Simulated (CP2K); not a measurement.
# Energy of Br along an even scaling of the cell

System: Br (Cmce, 4 atoms in the cell).
Method: Kohn-Sham DFT of a periodic cell, PBEsol, GTH-PBE with UZH-TZVP basis, no spin polarisation (CP2K 2026.2).

The 6 runs differ only in the geometry, by an even scaling of the cell at fixed fractional positions. The structure derives from an entry of the Crystallography Open Database.

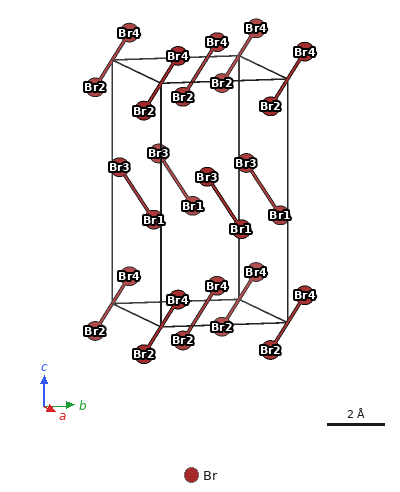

Figure 1. The structure of run 4 (ball-and-stick view of the cell 2 times as large as that of the calculation, set on its symmetry axes, seen slightly off an axis; atoms are numbered from 1 in the order of the input). An atom can appear more than once, as a periodic image.

### Input of run 4
```
&GLOBAL
  PROJECT br_eos
  RUN_TYPE ENERGY_FORCE
  PRINT_LEVEL LOW
&END GLOBAL
&FORCE_EVAL
  METHOD QS
  STRESS_TENSOR ANALYTICAL
  &DFT
    BASIS_SET_FILE_NAME BASIS_MOLOPT_UZH
    POTENTIAL_FILE_NAME POTENTIAL_UZH
    WFN_RESTART_FILE_NAME previous-RESTART.kp
    &MGRID
      CUTOFF 450
      REL_CUTOFF 60
      NGRIDS 4
    &END MGRID
    &QS
      METHOD GPW
      EPS_DEFAULT 1.0E-10
    &END QS
    &KPOINTS
      SCHEME MONKHORST-PACK 7 7 3
      GAMMA_CENTERED T
      SYMMETRY T
      SYMMETRY_BACKEND SPGLIB
    &END KPOINTS
    &SCF
      SCF_GUESS RESTART
      EPS_SCF 1.0E-6
      MAX_SCF 100
      ADDED_MOS 14
      CHOLESKY OFF
      EPS_EIGVAL 1.0E-7
      &DIAGONALIZATION ON
        ALGORITHM STANDARD
      &END DIAGONALIZATION
      &MIXING ON
        METHOD BROYDEN_MIXING
        ALPHA 0.4
        BETA 1.5
        NBUFFER 8
      &END MIXING
      &SMEAR ON
        METHOD FERMI_DIRAC
        ELECTRONIC_TEMPERATURE [K] 580.226
      &END SMEAR
    &END SCF
    &XC
      &XC_FUNCTIONAL
        &GGA_X_PBE_SOL
        &END GGA_X_PBE_SOL
        &GGA_C_PBE_SOL
        &END GGA_C_PBE_SOL
      &END XC_FUNCTIONAL
    &END XC
    &PRINT
      &KPOINTS ON
      &END KPOINTS
      &MULLIKEN ON
      &END MULLIKEN
      &MO ON
        ENERGIES T
        OCCUPATION_NUMBERS T
        &EACH
          QS_SCF 0
        &END EACH
        ADD_LAST NUMERIC
      &END MO
    &END PRINT
  &END DFT
  &SUBSYS
    &CELL
      A 4.1143280903 0.0000000000 0.0000000000
      B 1.4573090460 3.8475896323 0.0000000000
      C 0.0000000000 0.0000000000 8.7599328054
      PERIODIC XYZ
    &END CELL
    &COORD
      SCALED
      Br  0.3651000000 0.6349000000 0.3901000000
      Br  0.1349000000 0.8651000000 0.8901000000
      Br  0.6349000000 0.3651000000 0.6099000000
      Br  0.8651000000 0.1349000000 0.1099000000
    &END COORD
    &KIND Br
      BASIS_SET TZVP-MOLOPT-PBE-GTH-q7
      POTENTIAL GTH-PBE-q7
    &END KIND
    &PRINT
      &ATOMIC_COORDINATES ON
      &END ATOMIC_COORDINATES
      &CELL ON
      &END CELL
      &SYMMETRY ON
      &END SYMMETRY
    &END PRINT
  &END SUBSYS
  &PRINT
    &FORCES ON
    &END FORCES
    &STRESS_TENSOR ON
    &END STRESS_TENSOR
  &END PRINT
&END FORCE_EVAL
```

Command:
```bash
OMP_NUM_THREADS=1 mpirun -n 3 cp2k.psmp -i br_eos.inp -o br_eos.out
```

Lattice vectors (Å) and fractional positions of run 4:
```
   4.114328    0.000000    0.000000
   1.457309    3.847590    0.000000
   0.000000    0.000000    8.759933
Br  0.365100  0.634900  0.390100
Br  0.134900  0.865100  0.890100
Br  0.634900  0.365100  0.609900
Br  0.865100  0.134900  0.109900
```

Run 2 differs from it as follows:
```diff
-      A 4.1143280903 0.0000000000 0.0000000000
-      B 1.4573090460 3.8475896323 0.0000000000
-      C 0.0000000000 0.0000000000 8.7599328054
+      A 4.0320193525 0.0000000000 0.0000000000
+      B 1.4281550103 3.7706171014 0.0000000000
+      C 0.0000000000 0.0000000000 8.5846869338
```

### Results, with one run withheld

| run | volume per atom (Å³) | free energy per atom, from the lowest run given (meV) | pressure (GPa) | gap on the mesh (eV) |
| --- | --- | --- | --- | --- |
| 1 | 31.949 | 26.05 | 3.03 | 1.90 |
| 2 | 32.629 | ? | ? | ? |
| 3 | 33.308 | 7.15 | 1.48 | 1.77 |
| 4 | 34.668 | 0.00 | 0.25 | 1.65 |
| 5 | 35.348 | 0.05 | −0.27 | 1.59 |
| 6 | 36.028 | 2.18 | −0.73 | 1.54 |

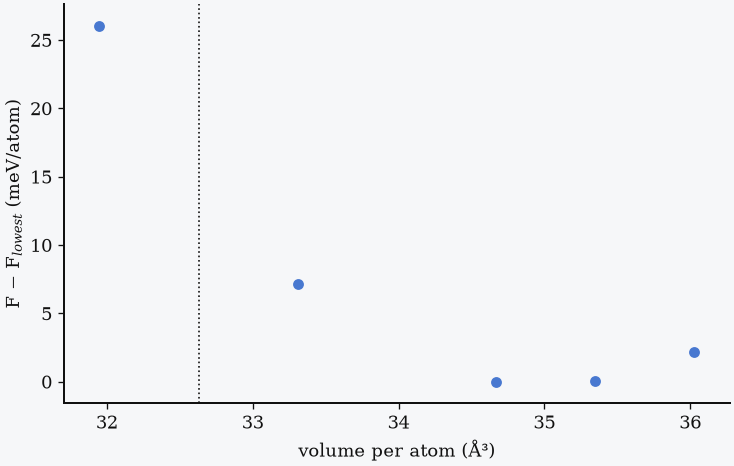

Figure 2. Free energy per atom of the runs given; the dotted line marks run 2.

Estimate the energy of run 2 from the others.

A cubic polynomial in V^(−2/3) (the Birch–Murnaghan form), fitted to the 5 runs given, misses them by under 0.01 meV per atom. With x = V^(−2/3) − 0.09490 Å⁻², it reads F = 1.2715 + 2151.5 x + 7.6588e+05 x² + 3.7466e+06 x³ (meV per atom). At run 2 it gives 14.95 meV per atom, and the run itself gives 14.96. The slope of the fit gives a pressure −dF/dV of 2.21 GPa there, and the run prints 2.21 GPa. The fit has its minimum at 34.988 Å³ per atom, where V d²F/dV² gives 26.7 GPa. Cell shape and fractional positions are held, so this is the stiffness under even scaling; the relaxed bulk modulus wasn't computed and can be far lower in a crystal of layers, chains or molecules like this one. The gap on the mesh goes, without turning, from 1.90 eV in run 1 to 1.54 eV in run 6; run 2 has 1.83 eV. These are gaps of this functional on this mesh, which can miss the band edges; they aren't the measured gap.

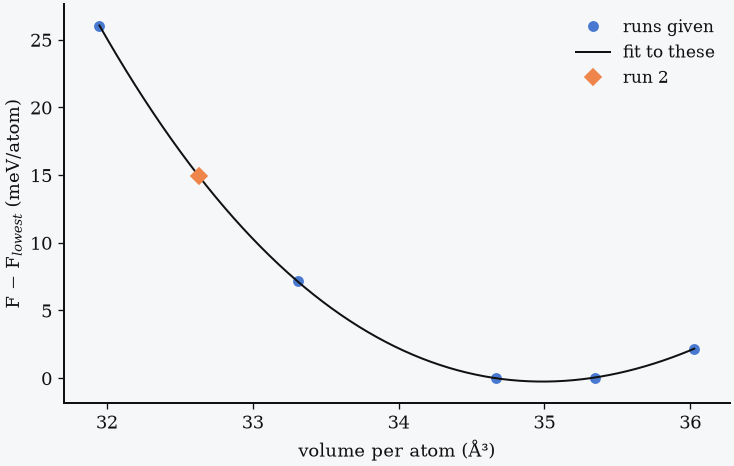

Figure 3. The fit and the withheld run.

### Some lines of the output (run 2)
```
[...]
 CELL| Volume [angstrom^3]:                                           130.514722
 CELL_REF| Volume [angstrom^3]:                                       130.514722
                        Smear method:                                FERMI_DIRAC
  Step     Update method      Time    Convergence         Total energy    Change
  Fermi energy:                                                 0.05953453979520
  Total energy:                                               -53.50071508978363
  Total energy (extrapolated to T->0):                        -53.50071508967140
 MO| E(Fermi):            0.059535 a.u.          1.620017 eV
```

Timing: 6 timed runs behind this (PBEsol single point; inputs of 4 atoms) needed 5.2 to 6.1 s of wall time each (median 6 s), on 3 MPI ranks of Arm Neoverse V1. The hosts were shared with other jobs.
